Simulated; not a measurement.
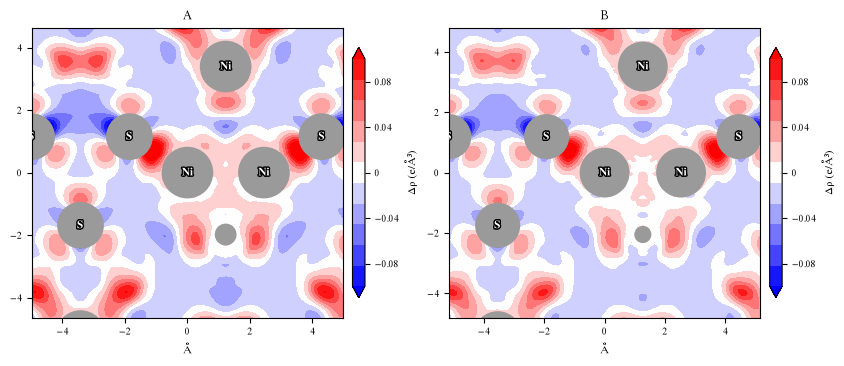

NiS: deformation density on the (011) plane of the conventional cell at two volumes, with the same fractional coordinates and one colour scale. Grey discs cover the cores. Panel A has 90 % of the volume of panel B.

Space group R3m; spin-polarised.

These are results of DFT PBE, scalar-relativistic, plane waves, PAW, not measurements.

**How do bonds, bonding charge and pressure respond to this change of volume?**

From B to A, Ni–S goes from 2.26 to 2.18 Å, and Δρ at its midpoint from +0.09 to +0.11 e/Å³. The pressure is −1 GPa in B and 16 GPa in A. Bader charges in B: Ni +0.52 and S −0.52 e; in A: Ni +0.49 and S −0.49 e. The rearranged charge is 0.18 e an atom in B and 0.18 e in A. The scaled cell isn't relaxed: forces reach 0.6 eV/Å.

Run times: 2.5 min (base cell) and 120 s (scaled cell), on 2 threads of Arm Neoverse N1 (shared host).
